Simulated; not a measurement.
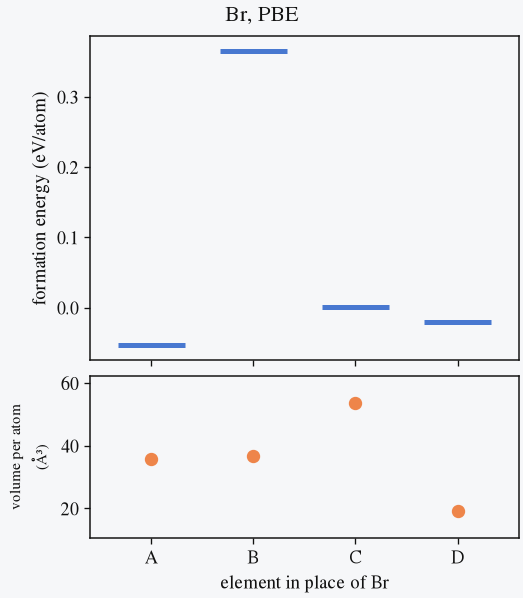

The picture above shows the formation energies of the crystals made by putting other elements on the sites of Br, with the volume per atom below, for Br, space group Cmce (No. 64). The labels are replaced by letters. In alphabetical order the cases are: Cl; F; I; Se.

Cell as given: a = 4.813 Å, b = 4.813 Å, c = 8.697 Å, α = 90.00°, β = 90.00°, γ = 52.82°; 4 atoms.

Calculation: elements put in turn on all sites of one element of the given relaxed cell, each crystal relaxed again keeping its symmetry; energy over elements is per atom, over the elements' standard states; plane waves with PAW datasets, Γ-centred k mesh; energies extrapolated to zero smearing. Level: PBE, no spin polarisation.

- wave cutoff: 420 eV

Which letter stands for which element in place of Br?

A: Cl (−0.0538 eV/atom); B: Se (0.3649 eV/atom); C: I (0.0004 eV/atom); D: F (−0.0206 eV/atom).

Limits of the calculation: lies under the reference phase in this functional; weakly bound, no dispersion correction.

Timing: 5 timed runs behind this (PBE cell relaxation; inputs of 4 atoms) took 6 s to 10 min of wall time each (median 51 s), on one thread of Arm Neoverse V2. The hosts were shared, so the times are rough. The program was a development build.
